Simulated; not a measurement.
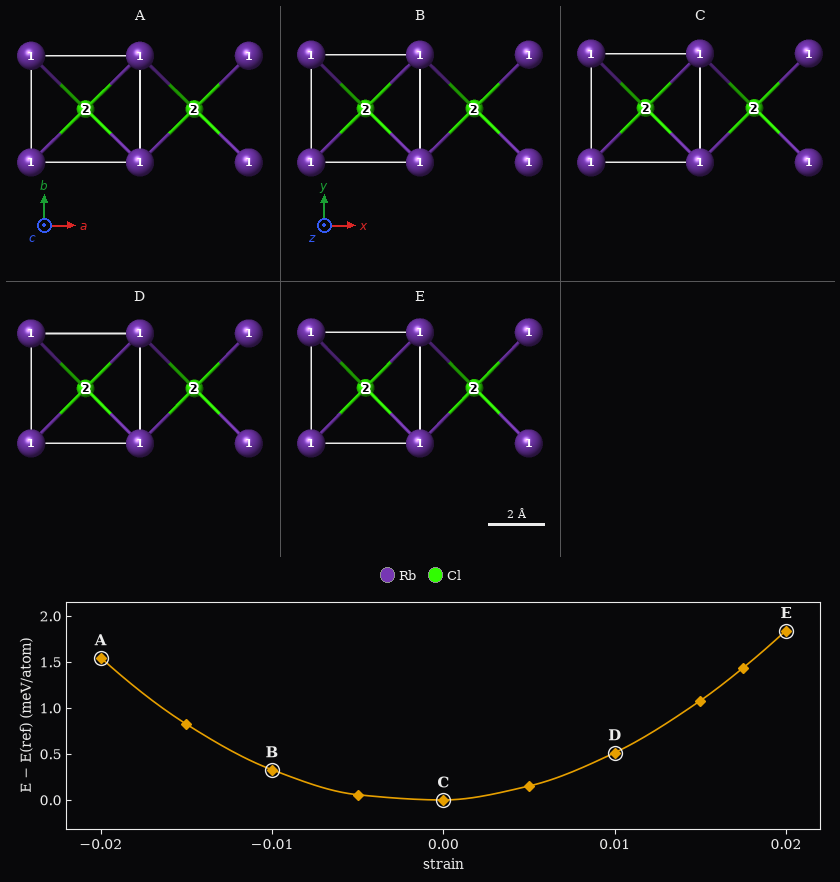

Energy scan for solid RbCl (Pm-3m), in which the cell is strained along y alone, with the atoms kept at their fractional coordinates. x, y and z are the Cartesian axes of the input. The lettered frames are marked on the plot. The picture is a ball-and-stick view of the cell of the calculation, repeated 2 × 1 × 2 with one cell outlined, seen along the c axis.

These are results of DFT r2SCAN, scalar-relativistic, plane waves, PAW, not measurements. Settings: plane-wave cutoff 500 eV; k-point mesh 6 × 6 × 6; occupations gaussian; smearing width 0.05 eV; no spin polarisation. Energies (free energies at the smearing named) are counted from the cell as listed in its source, which wasn't relaxed.

Q: Read off the main features of the energy profile.

A: The lowest computed point lies at the strain 0.00 (0.00 meV/atom). At the ends of the scan the energy is 1.55 meV/atom (−0.02) and 1.84 meV/atom (0.02). The curvature at zero strain, (1/V) d²E/dε², is about 44 GPa; it is C₂₂ with clamped ions. The distortion takes the space group from Pm-3m to P4/mmm. At the strain −0.02 the cell of the drawing goes b 3.936 → 3.857 Å.

Timing: 10 of the runs behind this (r2SCAN single point; inputs of 2 atoms) took 3.3 to 5.8 s of wall time each (median 5.6 s), on one thread (processor not recorded). Launch command: `dft run input.yaml --threads 1 --pin off --max-ram 1228MiB --backend cpu --events-out ev --progress --plain --runs-dir out`. The program was a development build.
